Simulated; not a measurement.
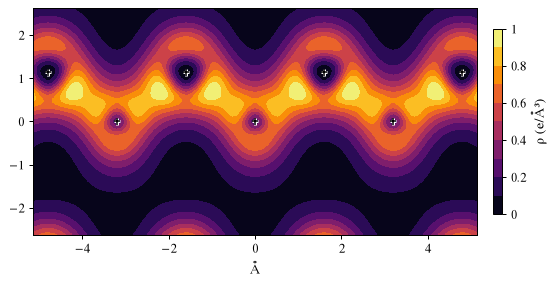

The valence charge density (pseudo) on a plane through atoms (crosses mark nuclei in the plane).

All numbers below come from an electronic-structure code, DFT LDA, scalar-relativistic, plane waves, PAW.

Candidates:
A. BP, a = 3.20 Å, b = 3.22 Å, c = 4.54 Å, α = 90.00°, β = 90.00°, γ = 90.00°. Space group Imm2; changed on purpose from its base cell (strain +0.0075 x Voigt [0, 0, 0, 0, 1, 0], atoms carried along); computed pressure about −5 GPa in this cell.
B. Al, a = 2.86 Å, b = 2.86 Å, c = 13.87 Å, α = 90.00°, β = 90.00°, γ = 120.00°. Space group P-3m1; not relaxed (largest force 0.4 eV/Å); computed pressure about −3 GPa in this cell.

### Which system is this?

Candidate A: BP on the (010) plane of the conventional cell, which holds B and P. B–P (1.96 Å): ρ at the midpoint is about 0.89 e/Å³.

Of two timed runs behind this (LDA single point; inputs of 2 to 6 atoms), the shorter took 2.5 s of wall time and the longer 4.9 s, on 1 to 2 threads of Intel Xeon 6975P-C (Granite Rapids). The hosts were shared, so the times are rough. The program was a development build.
